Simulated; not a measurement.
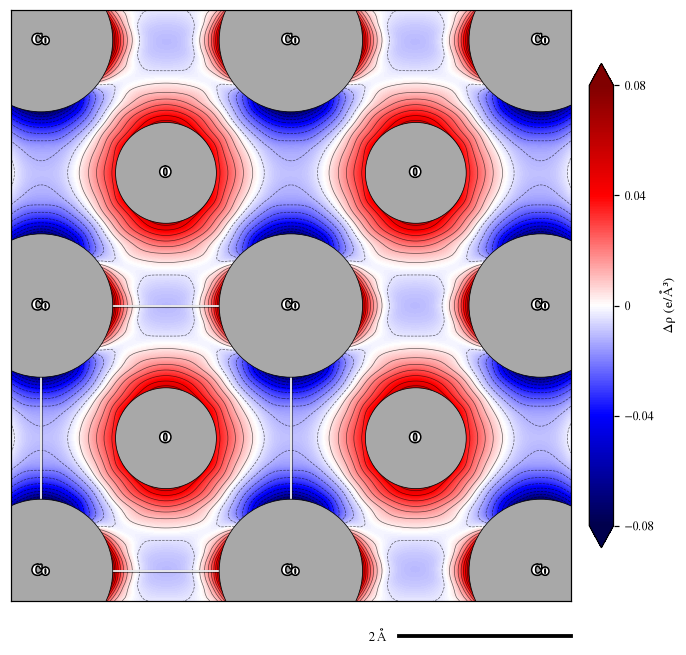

CoO. Difference of the valence pseudo-densities of two functionals at the same geometry, on the (101) plane of the calculation cell: one of PBEsol and r2SCAN less the other.

Both computed with an electronic-structure code (plane waves, PAW), on the same k-point mesh. Grey discs cover the atomic cores.

```yaml
crystal:
  lattice:
    - [1.54534, 0.89220, 2.29849]
    - [-1.54534, 0.89220, 2.29849]
    - [0.00000, -1.78441, 2.29849]
  atoms:
    - { symbol: Co, position: [0.00000, 0.00000, 0.00000] }
    - { symbol: O, position: [0.50000, 0.50000, 0.50000] }
```

> Which was subtracted from which, and what does the map show?

It is r2SCAN less PBEsol. Against PBEsol, r2SCAN gives less density around Co (−0.016 e/Å³ on average at 1.0 Å from the nucleus), more density around O (+0.028 e/Å³ on average at 0.7 Å from the nucleus) and a change of −0.008 e/Å³ at the midpoint of Co–O.

Wall times with 2 atoms in the input: PBEsol single point, 82 s; r2SCAN single point, 3.3 min. They ran on one thread of AMD EPYC 7R43 (Zen 3). Each time covers all that its run computed. The hosts were shared, and the program was a development build.
